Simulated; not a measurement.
This input was run:

```
crystal:
  lattice:
    - [7.54893, 0.0, 0.0]
    - [0.0, 4.118494, 0.0]
    - [-1.204856, 0.0, 5.906726]
  atoms:
    - { symbol: O, position: [0.864, 0.25, 0.513] }
    - { symbol: O, position: [0.136, 0.75, 0.487] }
    - { symbol: O, position: [0.4, 0.25, 0.555] }
    - { symbol: O, position: [0.6, 0.75, 0.445] }
    - { symbol: Cl, position: [0.8182, 0.75, 0.036] }
    - { symbol: Cl, position: [0.1818, 0.25, 0.964] }
    - { symbol: Cd, position: [0.9092, 0.75, 0.6637] }
    - { symbol: Cd, position: [0.0908, 0.25, 0.3363] }
    - { symbol: Bi, position: [0.5954, 0.25, 0.3101] }
    - { symbol: Bi, position: [0.4046, 0.75, 0.6899] }
  symmetry: { tolerance: 0.0003 }
kpoints:
  mp_grid: { grid: [4, 6, 5], shift: [0, 0, 0] }
  band_path:
    path:
      - [0.0, 0.0, 0.0]
      - [0.0, -0.5, 0.0]
      - [0.5, -0.5, 0.0]
      - [0.5, 0.0, 0.0]
      - [0.0, 0.0, 0.0]
      - [0.5, 0.0, -0.5]
      - [0.5, -0.5, -0.5]
      - [0.0, -0.5, 0.0]
      - [0.0, -0.5, -0.5]
      - [0.0, 0.0, -0.5]
      - [0.0, 0.0, 0.0]
    npoints: 6
magnetization:
  spin_polarized: false
scf:
  occupations: { method: gaussian, width: 0.0325 }
  lower_state_search: "off"
  max_iter: 200
hamiltonian:
  pseudopotentials: { kind: paw }
  xc: pbe
basis:
  ecutwfc: 420
  fft_grid_basis: typed
output:
  forces: true
  stress: true
  eigenvalues: true
  bader: true
  populations: true
  elf: true
  write_potential: true
  volumetric_format: npy
  dos:
    e_range: [-12, 8]
    de: 0.05
    projected: { site_lists: { Bi: [Bi], Cd: [Cd], Cl: [Cl], O: [O] } }
checkpoint:
  read: saved_state
```

Predict the main features of the band structure. The path is Γ–Z–D–B–Γ–A–E–Z–C2–Y2–Γ.

A wide-gap semiconductor or insulator. The gap along this path is 3.05 eV and indirect, from the valence-band top between D and B to the conduction-band bottom at B; the smallest direct gap is 3.21 eV, at B. The top valence band spans 0.4 eV and the lowest conduction band 1.2 eV. The direct gaps are 3.93 eV at E, 4.15 eV at C2 and 3.82 eV at A.

The atoms aren't at rest in this cell (largest force 1.1 eV/Å), so the relaxed material can differ. The cell is at 6 GPa in this functional. Spin-orbit coupling is left out, which matters for Bi.

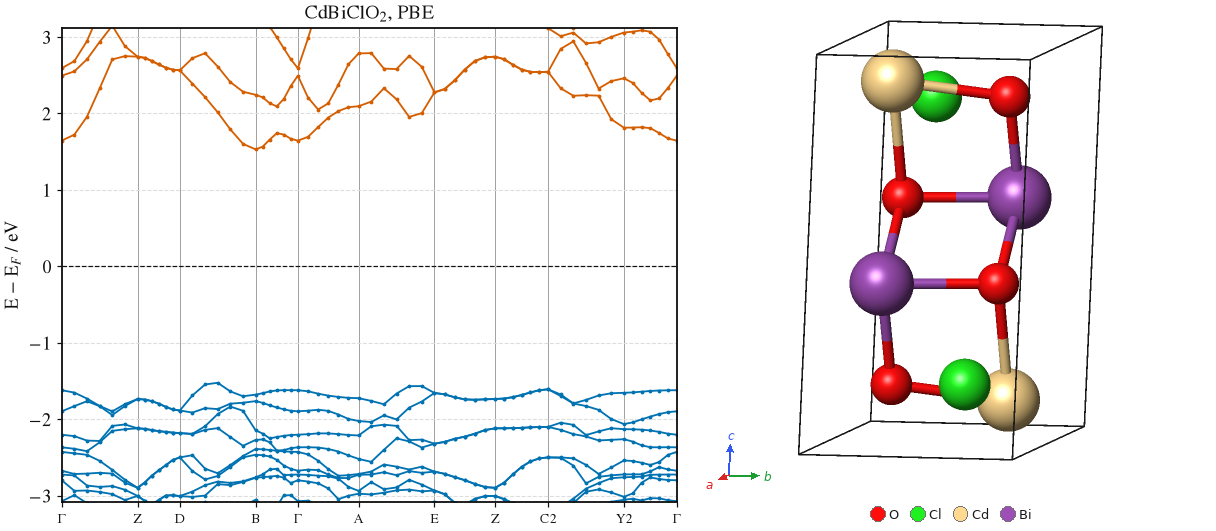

Band structure, beside the structure. Energies are counted from the Fermi level. The path runs straight from each named point to the next. The path has few k points, so lines between them are rough.

Figure made from data computed with an electronic-structure code.

Timing: the run behind this (10 atoms in its input) took 2.4 min of wall time on one thread (processor not recorded). The program was a development build.
